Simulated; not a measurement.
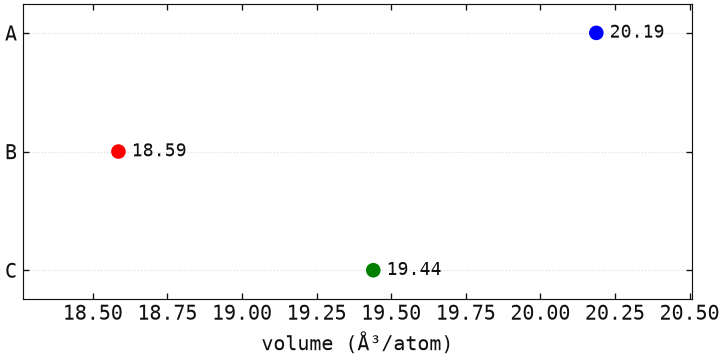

The figure shows the volume by functional for ZnS, space group P6_3mc (No. 186). The labels are replaced by letters. In alphabetical order the cases are: LDA; PBE; PBE+D3(BJ).

Cell as given: a = 3.811 Å, b = 3.811 Å, c = 6.234 Å, α = 90.00°, β = 90.00°, γ = 120.00°; 4 atoms.

Calculation: volume and cell lengths of one structure relaxed by several density functionals; plane waves with PAW datasets, Γ-centred k mesh. All runs: no spin polarisation.

```
       setting     value
   occupations  Gaussian
smearing width   0.02 eV
```

The space group named is that of the starting cell.

### Which letter stands for which functional?

A: PBE (20.2 Å³/atom); B: LDA (18.6 Å³/atom); C: PBE+D3(BJ) (19.4 Å³/atom).

Caveats: odd k mesh can miss points on the zone edge.

Cost: 3 of the runs behind this (inputs of 4 atoms) took 41 to 49 s of wall time each, on one thread of Arm Neoverse V2. The hosts were shared, and the program was a development build.
